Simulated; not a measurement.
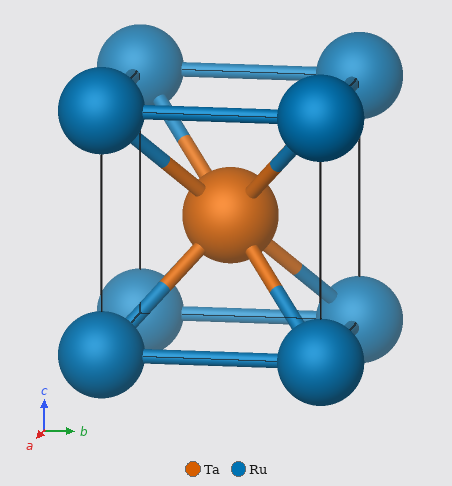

The crystal in a ball-and-stick representation, seen slightly off an axis. The box is the simulation cell; atoms on or close to its faces, edges and corners are drawn wherever they repeat.

```xyz
2
Lattice="2.1624 -2.1617 0.0000 2.1624 2.1617 0.0000 0.0000 0.0000 3.4201" Properties=species:S:1:pos:R:3 pbc="T T T"
Ta    2.1624    0.0000    1.7101
Ru    0.0000    0.0000    0.0000
```

Level of theory and settings: unnamed code, DFT PBE, scalar-relativistic, plane waves, PAW, 420 eV cutoff, k-points on a 20×20×14 grid, Gaussian smearing of 0.1 eV, no spin polarisation.

How are the electrons shared out in a Bader analysis?

Ta +1.10 e; Ru -1.10 e.

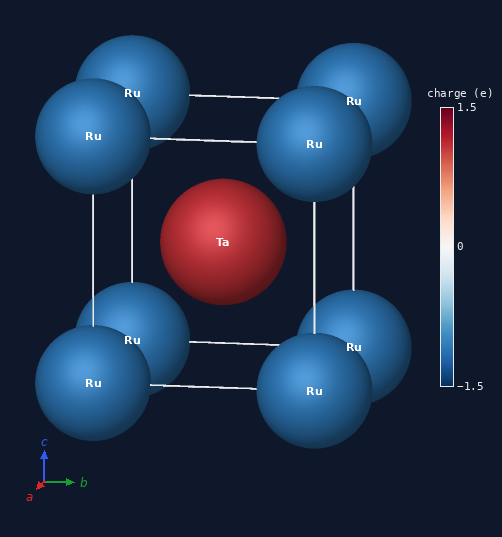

The atoms coloured by those charges.

Starting structure: a structure listed in the Materials Project. Earlier steps of the study may have refined or changed the cell and positions. A calculation with the program used it as input.

The PBE single point behind this (2 atoms in its input) needed 79 s (wall time) on one thread of Intel Xeon at 2.7 GHz, with a peak memory of 0.91 GiB. The host was shared, so the time is rough. The program was a development build.
